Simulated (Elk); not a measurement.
Field-gradient calculation, with input and output: Co (part 2 of 2)

The same run, continued: Co (P6₃/mmc, 2 atoms in the cell); DFT, PBE, all-electron APW+lo, non-relativistic limit (speed of light scaled up), spin-polarised (Elk 11.2.3 (patched build)); R·Gmax 8, 15×15×8 k-mesh, collinear spins. The structure derives from an entry of the Crystallography Open Database. The run did not end well. It belongs to a series of runs on one base structure; here: speed of light scaled by 1000.

Geometry of the input (Å; fractional positions):
```
2.5190  0.0000  0.0000
-1.2595  2.1815  0.0000
0.0000  0.0000  4.0910
Co 0.3333  0.6667  0.2500
Co 0.6667  0.3333  0.7500
```

### INFO.OUT, continued
```
Energies :
 Fermi                       :     0.32590452238312
 sum of occupied eigenvalues :     -1589.7867722367
 electron kinetic            :      2763.1226563072
 core electron kinetic       :      2494.0328490856
 Coulomb                     :     -5410.1732724181
 Coulomb potential           :     -4199.1899518889
 nuclear-nuclear             :     -497.37723899579
 electron-nuclear            :     -5645.0058544742
 Hartree                     :      732.20982105192
 Madelung                    :     -3310.5782964736
 xc potential                :     -153.59326799606
 xc effective B-field        :    -0.12620869686443
 external B-field            :      0.0000000000000
 exchange                    :     -115.79864193880
 correlation                 :     -2.5511714986561
 electron entropic           :    -0.62806711140384E-03
 total energy                :     -2765.4010576155
 (external B-field energy excluded from total)

Density of states at Fermi energy :    46.62137981
 (states/Hartree/unit cell)

Estimated indirect band gap :   0.6410453397E-03
 from k-point 85 to k-point 31
Estimated direct band gap   :   0.2034587250E-02
 at k-point 31

Charges :
 core                        :    24.00000000
 valence                     :    30.00000000
 interstitial                :    2.576295636
 muffin-tins (core leakage)
  species : 1 (Co)
   atom 1                    :    25.71185218     (  0.1666149677E-02)
   atom 2                    :    25.71185218     (  0.1666149677E-02)
 total in muffin-tins        :    51.42370436
 total calculated charge     :    53.99596788
 total charge                :    54.00000000
 error                       :   0.4032120027E-02

Moments :
 interstitial                :  -0.1360178996
 muffin-tins
  species : 1 (Co)
   atom 1                    :    1.699824738
   atom 2                    :    1.699824738
 total in muffin-tins        :    3.399649477
 total moment                :    3.263631577

RMS change in Kohn-Sham potential (target) :   0.2017148524E-05 (  0.1000000000E-05)
Absolute change in total energy (target)   :   0.2210072125E-09 (  0.1000000000E-04)

┌───────────────────┐
│ Loop number : 120 │
└───────────────────┘

Reached self-consistent loops maximum

Energies :
 Fermi                       :     0.32590452241602
 sum of occupied eigenvalues :     -1589.7867722365
 electron kinetic            :      2763.1226563065
 core electron kinetic       :      2494.0328490858
 Coulomb                     :     -5410.1732724173
 Coulomb potential           :     -4199.1899518897
 nuclear-nuclear             :     -497.37723899579
 electron-nuclear            :     -5645.0058544719
 Hartree                     :      732.20982105036
 Madelung                    :     -3310.5782964725
 xc potential                :     -153.59326799440
 xc effective B-field        :    -0.12620869686407
 external B-field            :      0.0000000000000
 exchange                    :     -115.79864193870
 correlation                 :     -2.5511714986568
 electron entropic           :    -0.62806711937888E-03
 total energy                :     -2765.4010576153
 (external B-field energy excluded from total)

Density of states at Fermi energy :    46.62138055
 (states/Hartree/unit cell)

Estimated indirect band gap :   0.6410453397E-03
 from k-point 85 to k-point 31
Estimated direct band gap   :   0.2034587250E-02
 at k-point 31

Charges :
 core                        :    24.00000000
 valence                     :    30.00000000
 interstitial                :    2.576295636
 muffin-tins (core leakage)
  species : 1 (Co)
   atom 1                    :    25.71185218     (  0.1666149677E-02)
   atom 2                    :    25.71185218     (  0.1666149677E-02)
 total in muffin-tins        :    51.42370436
 total calculated charge     :    53.99596788
 total charge                :    54.00000000
 error                       :   0.4032120026E-02

Moments :
 interstitial                :  -0.1360178998
 muffin-tins
  species : 1 (Co)
   atom 1                    :    1.699824738
   atom 2                    :    1.699824738
 total in muffin-tins        :    3.399649476
 total moment                :    3.263631577

┌──────────────────────────────┐
│ Self-consistent loop stopped │
└──────────────────────────────┘

Warning : core states of species 1 leak from the muffin-tin :   0.1666149677E-02

Warning : forces or DFT+U at lmaxo under 8 : 7

Wrote STATE.OUT

Warning : forces can be off the total's slope at a low rgkmax or by a GGA

Largest force by the states left out of the second variation :     0.00000000
 (Hartree/bohr; it is in the forces, without the answer of the potential: more empty states, nempty, lower it)

Forces :
 species :    1 (Co)
  atom :    1
   Hellmann-Feynman          :     0.00000000   -0.00000000   -0.00000000
   IBS                       :    -0.00000000    0.00000000    0.00000000
   total force               :    -0.00000000    0.00000000    0.00000000
   total magnitude           :     0.00000000
  atom :    2
   Hellmann-Feynman          :     0.00000000    0.00000000   -0.00000000
   IBS                       :    -0.00000000   -0.00000000    0.00000000
   total force               :     0.00000000   -0.00000000    0.00000000
   total magnitude           :     0.00000000
```

### File EVALCORE.OUT
```
Species :    1 (Co), atom :    1
 n =  1, l =  0, k =  1 :   -275.5952449
 n =  2, l =  0, k =  1 :   -31.83666124
 n =  2, l =  1, k =  1 :   -27.55979228
 n =  2, l =  1, k =  2 :   -27.55979175
 n =  3, l =  0, k =  1 :   -3.060442191

Species :    1 (Co), atom :    2
 n =  1, l =  0, k =  1 :   -275.5952449
 n =  2, l =  0, k =  1 :   -31.83666124
 n =  2, l =  1, k =  1 :   -27.55979228
 n =  2, l =  1, k =  2 :   -27.55979175
 n =  3, l =  0, k =  1 :   -3.060442191
```

### File EFG.OUT
```
(electric field gradient tensor is in Cartesian coordinates)


Species :    1 (Co), atom :    1

 EFG tensor :
 -0.9083320654E-02 -0.7136093947E-11 -0.2370042318E-16
 -0.7136093947E-11 -0.9083320662E-02  0.4880521658E-16
 -0.2370042318E-16  0.4880521658E-16  0.1816664132E-01
 trace :   0.4163336342E-16
 eigenvalues :
 -0.9083320666E-02 -0.9083320649E-02  0.1816664132E-01


Species :    1 (Co), atom :    2

 EFG tensor :
 -0.9083320654E-02 -0.5537933555E-11 -0.2233112327E-17
 -0.5537933555E-11 -0.9083320661E-02  0.1344254334E-16
 -0.2233112327E-17  0.1344254334E-16  0.1816664132E-01
 trace :  -0.1075528555E-15
 eigenvalues :
 -0.9083320664E-02 -0.9083320651E-02  0.1816664132E-01
```

### File MOSSBAUER.OUT
```
Species :    1 (Co), atom :    1

 approximate nuclear radius :   0.7243775530E-04
 number of mesh points to nuclear radius :    365
 Thomson radius :   0.1437786572E-08
 number of mesh points to Thomson radius :      1

 Contact density :
  at nuclear center         :    13377.23843
  at nuclear surface        :    13324.79863
  average in nuclear volume :    13337.60781
  at Thomson radius         :    13377.23843
  average in Thomson volume :    13377.23843

 Contact average in nuclear volume :
  moment (mu_B) :  -0.1568077562
  magnetic field :   0.3501790400E-10
   tesla :   0.8231019852E-05

 Contact average in Thomson volume :
  moment (mu_B) :  -0.1572755961
  magnetic field :   0.3512238078E-10
   tesla :   0.8255577303E-05


Species :    1 (Co), atom :    2

 approximate nuclear radius :   0.7243775530E-04
 number of mesh points to nuclear radius :    365
 Thomson radius :   0.1437786572E-08
 number of mesh points to Thomson radius :      1

 Contact density :
  at nuclear center         :    13377.23843
  at nuclear surface        :    13324.79863
  average in nuclear volume :    13337.60781
  at Thomson radius         :    13377.23843
  average in Thomson volume :    13377.23843

 Contact average in nuclear volume :
  moment (mu_B) :  -0.1568077562
  magnetic field :   0.3501790400E-10
   tesla :   0.8231019852E-05

 Contact average in Thomson volume :
  moment (mu_B) :  -0.1572755961
  magnetic field :   0.3512238078E-10
   tesla :   0.8255577303E-05
```

### File LSJ.OUT
```
Expectation values are computed only over the muffin-tin

Species : 1 (Co)
 atom : 1
  L :  -0.1495525162E-17  0.5114711459E-18  0.2220869566E-15
  S :    0.000000000       0.000000000      0.8499390912
  J :  -0.1495525162E-17  0.5114711459E-18  0.8499390912
 atom : 2
  L :  -0.1495525162E-17  0.5114711459E-18  0.2221411667E-15
  S :    0.000000000       0.000000000      0.8499390912
  J :  -0.1495525162E-17  0.5114711459E-18  0.8499390912
```

### File LINENGY.OUT
```
Species : 1 (Co), atom : 1
 APW functions :
  l = 0, energy derivative = 0 :   0.1500000000
  l = 1, energy derivative = 0 :   0.1500000000
  l = 2, energy derivative = 0 :   0.1500000000
  l = 3, energy derivative = 0 :   0.1500000000
  l = 4, energy derivative = 0 :   0.1500000000
  l = 5, energy derivative = 0 :   0.1500000000
  l = 6, energy derivative = 0 :   0.1500000000
  l = 7, energy derivative = 0 :   0.1500000000
  l = 8, energy derivative = 0 :   0.1500000000
  l = 9, energy derivative = 0 :   0.1500000000
  l = 10, energy derivative = 0 :   0.1500000000
 local-orbital functions :
  l.o. = 1, l = 0, energy derivative = 0 :   0.1500000000
  l.o. = 1, l = 0, energy derivative = 1 :   0.1500000000
  l.o. = 2, l = 1, energy derivative = 0 :   0.1500000000
  l.o. = 2, l = 1, energy derivative = 1 :   0.1500000000
  l.o. = 3, l = 2, energy derivative = 0 :   0.1500000000
  l.o. = 3, l = 2, energy derivative = 1 :   0.1500000000
  l.o. = 4, l = 1, energy derivative = 0 :   0.1500000000
  l.o. = 4, l = 1, energy derivative = 0 :   -1.783633475
  l.o. = 5, l = 2, energy derivative = 0 :   0.1500000000
  l.o. = 5, l = 2, energy derivative = 0 :   0.3104582808
  l.o. = 6, l = 2, energy derivative = 0 :   0.1500000000
  l.o. = 6, l = 2, energy derivative = 1 :   0.1500000000
  l.o. = 6, l = 2, energy derivative = 2 :   0.1500000000

Species : 1 (Co), atom : 2
 APW functions :
  l = 0, energy derivative = 0 :   0.1500000000
  l = 1, energy derivative = 0 :   0.1500000000
  l = 2, energy derivative = 0 :   0.1500000000
  l = 3, energy derivative = 0 :   0.1500000000
  l = 4, energy derivative = 0 :   0.1500000000
  l = 5, energy derivative = 0 :   0.1500000000
  l = 6, energy derivative = 0 :   0.1500000000
  l = 7, energy derivative = 0 :   0.1500000000
  l = 8, energy derivative = 0 :   0.1500000000
  l = 9, energy derivative = 0 :   0.1500000000
  l = 10, energy derivative = 0 :   0.1500000000
 local-orbital functions :
  l.o. = 1, l = 0, energy derivative = 0 :   0.1500000000
  l.o. = 1, l = 0, energy derivative = 1 :   0.1500000000
  l.o. = 2, l = 1, energy derivative = 0 :   0.1500000000
  l.o. = 2, l = 1, energy derivative = 1 :   0.1500000000
  l.o. = 3, l = 2, energy derivative = 0 :   0.1500000000
  l.o. = 3, l = 2, energy derivative = 1 :   0.1500000000
  l.o. = 4, l = 1, energy derivative = 0 :   0.1500000000
  l.o. = 4, l = 1, energy derivative = 0 :   -1.783633475
  l.o. = 5, l = 2, energy derivative = 0 :   0.1500000000
  l.o. = 5, l = 2, energy derivative = 0 :   0.3104582808
  l.o. = 6, l = 2, energy derivative = 0 :   0.1500000000
  l.o. = 6, l = 2, energy derivative = 1 :   0.1500000000
  l.o. = 6, l = 2, energy derivative = 2 :   0.1500000000
```

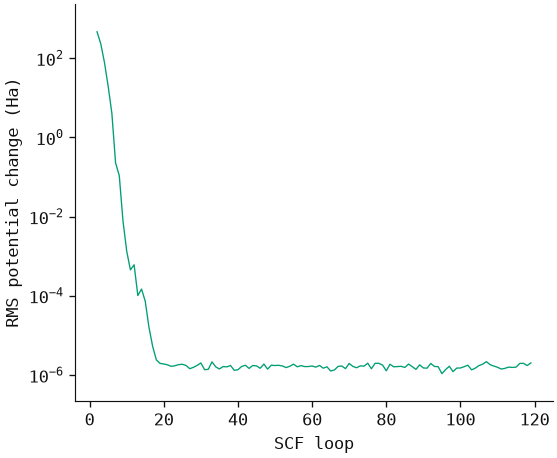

Figure 1. Convergence of the self-consistent field: RMS potential change against the SCF loop. The residual stalls near 1.5 × 10⁻⁶ and no longer falls.

Run time: the Elk run behind this (2 atoms in its input) lasted 31 min of wall time on one thread of Arm Neoverse N1. Launch command: `OMP_NUM_THREADS=1 elk`. The host was shared, so the time is rough.
